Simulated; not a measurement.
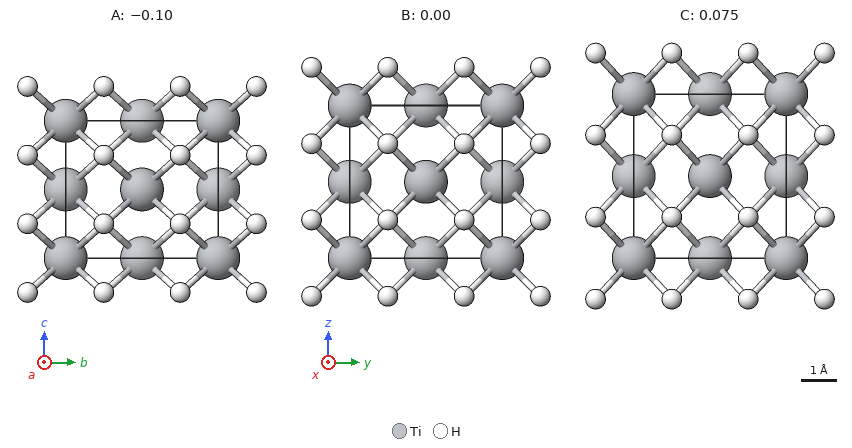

Energy scan for crystalline TiH$_{2}$ (Fm-3m), in which the cell is strained along z alone, with the atoms kept at their fractional coordinates. x, y and z are the Cartesian axes of the input. A ball-and-stick model of the conventional cell (4 times the calculation's cell), seen along the a axis. Lengths and directions refer to the drawn axes.

Level of theory: DFT PBEsol, scalar-relativistic, plane waves, PAW. Settings: plane-wave cutoff 420 eV; k-point mesh 18 × 18 × 18; occupations gaussian; smearing width 0.15 eV; no spin polarisation. Energies (free energies at the smearing named) are counted from the cell as listed in its source, which wasn't relaxed.

Q: Rank the frames from lowest to highest energy.

A: Lowest first: B (the strain 0.00, 0.0 meV/atom), A (the strain −0.10, 8.6 meV/atom), C (the strain 0.075, 34.0 meV/atom). Over the whole scan: of the computed points the lowest is at the strain −0.05, −4.8 meV/atom. At the ends of the scan the energy is 8.6 meV/atom (−0.10) and 34.0 meV/atom (0.075). The unrelaxed reference is under a pressure of −5.3 GPa, which tilts the curve. The distortion takes the space group from Fm-3m to I4/mmm. At the strain −0.10 the cell of the drawing goes c 4.432 → 3.988 Å.

Run times: 5 of the runs behind this (PBEsol single point; inputs of 3 atoms) needed 4.5 to 11 s of wall time each (median 11 s), on one thread (processor not recorded). The program was a development build.
